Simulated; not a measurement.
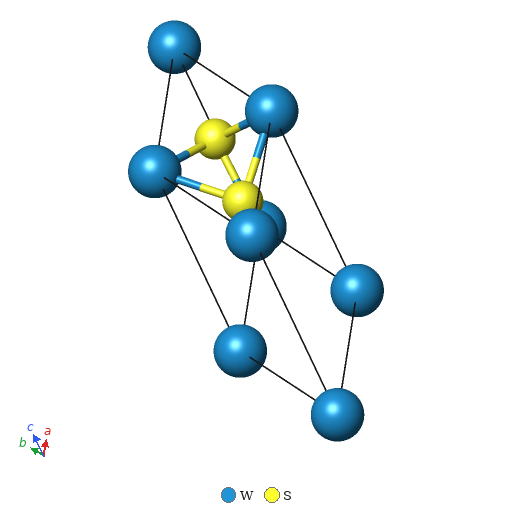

System: WS₂, space group R3m (No. 160). The picture shows the cell.

Input file:
```
crystal:
  lattice:
    - [1.579, 0.9116360751, 6.1633333333]
    - [-1.579, 0.9116360751, 6.1633333333]
    - [0.0, -1.8232721501, 6.1633333333]
  atoms:
    - { symbol: W, position: [0.0, 0.0, 0.0] }
    - { symbol: S, position: [0.581, 0.581, 0.581] }
    - { symbol: S, position: [0.7503, 0.7503, 0.7503] }
hamiltonian:
  xc: pbesol
  pseudopotentials: { kind: paw }
kpoints:
  mp_grid: { grid: [8, 8, 8] }
scf:
  occupations: { method: fixed }
output:
  forces: true
  stress: true
elastic:
  mode: relaxed_ion
  stencil: two_point
```

Launched with:
```bash
dft run input.yaml --threads 2 --pin off --max-ram 5632MiB --backend cpu --events-out ev --progress --plain --runs-dir out
```

Method: plane-wave DFT, no spin polarisation; elastic constants in Voigt order on the axes of the given cell. Level: PBEsol.

k mesh 8×8×8; occupations fixed; potentials built-in PAW; wave cutoff 420 eV; density cutoff 1680 eV; program settings xc grid level 2, xc grid task forces.

What does the calculation give for the Young's modulus as a surface whose radius and colour give its value in each direction?

Over all directions E runs from 32 to 232 GPa, a ratio of 7.3, a strong anisotropy. E is 231 GPa along x, 231 GPa along y and 32 GPa along z, and 52 GPa along the body diagonal x + y + z. The Hill averages are K = 52 GPa and G = 40 GPa; K/G = 1.30.

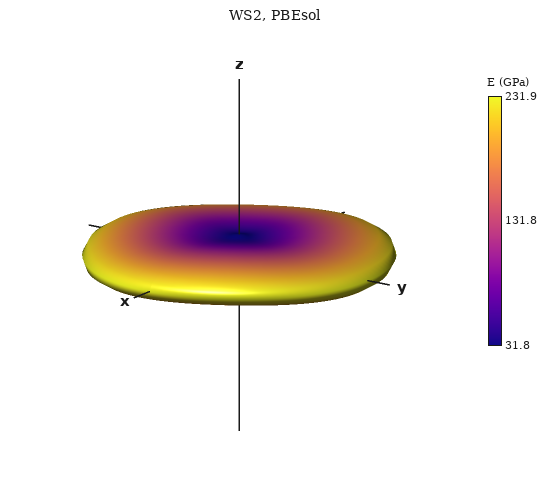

The PBEsol elastic-constant run behind this (3 atoms in its input) took 2.5 min on 2 threads of Arm Neoverse V2, with a peak memory of 0.51 GiB. The host was shared, and the program was a development build.
